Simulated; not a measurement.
Nb$_{4}$As$_{4}$HC (slab)

The calculation's input:

```
crystal:
  lattice:
    - [3.4393064291, 0.0, 0.0]
    - [0.0, 3.4393064291, 0.0]
    - [0.0, 0.0, 29.7395033753]
  atoms:
    - { symbol: As, position: [0.0, 0.0, 0.2858151292] }
    - { symbol: Nb, position: [0.5, 0.5, 0.3175806947] }
    - { symbol: As, position: [0.5, 0.0, 0.3832703683] }
    - { symbol: Nb, position: [0.0, 0.5, 0.4150359337] }
    - { symbol: As, position: [0.5, 0.5, 0.4805093496] }
    - { symbol: Nb, position: [0.0, 0.0, 0.5126321772] }
    - { symbol: As, position: [0.0, 0.5, 0.5788940947] }
    - { symbol: Nb, position: [0.5, 0.0, 0.6057509371] }
    - { symbol: C, position: [0.5, 0.5, 0.6622414567] }
    - { symbol: H, position: [0.5, 0.5, 0.699229297] }
basis:
  ecutwfc: 420
kpoints:
  mp_grid: { grid: [8, 8, 1] }
hamiltonian:
  xc: pbesol
scf:
  occupations: { method: gaussian, width: 0.1 }
output:
  forces: true
  eigenvalues: true
  write_density: true
  write_potential: true
  elf: true
  volumetric_format: npy
relax:
  adjacent_minimum: "off"
  f_tol: 0.03
  max_steps: 70
  constraints: [{ sites: [0, 1, 2, 3] }]
efield:
  axis: 3
  dipole_correction: true
  ramp_width: 0.04
```

Run with:

```sh
dft run input.yaml --threads 2 --pin off --max-ram 5120MiB --backend cpu --events-out ev --progress --plain --runs-dir out
```

The fields are those of the run's last geometry, not of the input's.

Computed without spin polarisation.

All numbers below come from an electronic-structure code, DFT PBEsol, scalar-relativistic, plane waves, PAW.

In a PAW calculation such maps are meaningful between the atoms, not at the nuclei.

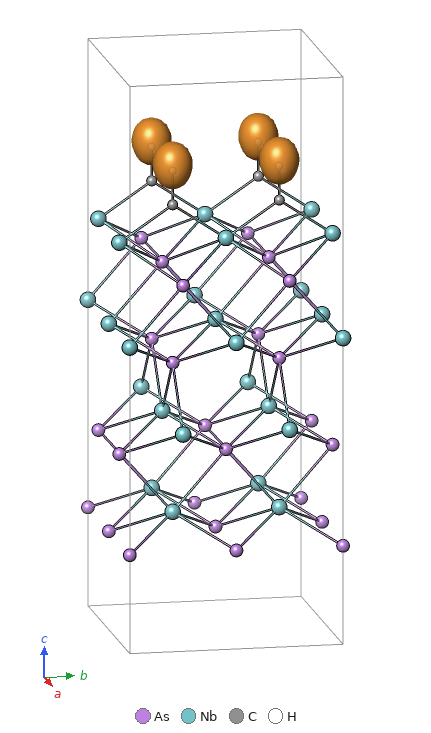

Figure 1. Isosurface of the electron localisation function at 0.9 (orange), seen slightly off an axis. Only the valence region is drawn (cores and ρ < 0.01 e/Å³ removed). Sticks mark near contacts.

**What do the ELF domains correspond to?**

The ELF exceeds this value in one region around a hydrogen nucleus, counted in one cell of 10 atoms. Counts are for one cell; the picture repeats the cell along the surface. Along the contacts the grid gives the following. C–H (1.11 Å): the ELF climbs to about 1 towards the hydrogen, as it does in any bond to H: an ordinary covalent bond to hydrogen. Nb–C (2.07 Å): the ELF peaks at about 0.85 in the valence shell of C, 0.6 Å from its nucleus, and is about 0.45 at the midpoint.

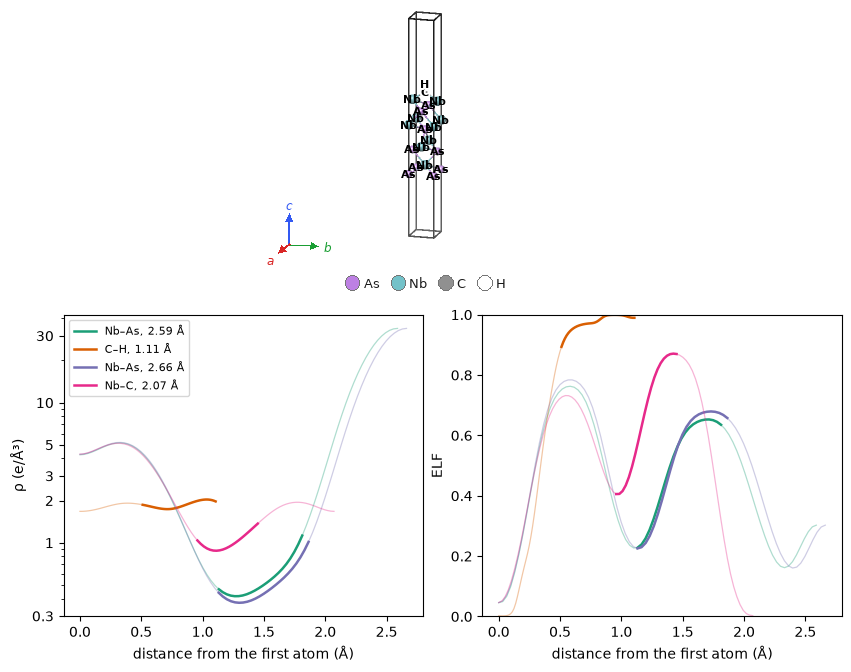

Figure 2. Valence electron density and ELF along straight lines between neighbouring atoms. Thin, pale parts lie inside the atomic spheres. The structure is drawn too.

**Compare the contacts.**

Nb–As (2.59 Å): the density is about 0.42 e/Å³ at the midpoint; the ELF is about 0.35 at the midpoint.
C–H (1.11 Å): ρ at the midpoint is about 1.8 e/Å³; the ELF climbs to about 1 towards the hydrogen: a covalent bond by its length.
Nb–As (2.66 Å): ρ is about 0.37 e/Å³ halfway; the ELF is about 0.40 at the midpoint.
Nb–C (2.07 Å): ρ at the midpoint is about 0.91 e/Å³; the ELF peaks at about 0.85 in the valence shell of C, 0.6 Å from its nucleus, and is about 0.45 at the midpoint.

**Does the calculation make it a metal, or give it a gap?**

It has no gap at the Fermi level at this level of theory.

Run time: the PBEsol relaxation behind this (10 atoms in its input) needed 3.8 min on 2 threads of Intel Xeon Platinum 8259CL (Skylake/Cascade Lake), with a peak memory of 0.94 GiB. The host was shared with other jobs. The program was a development build.
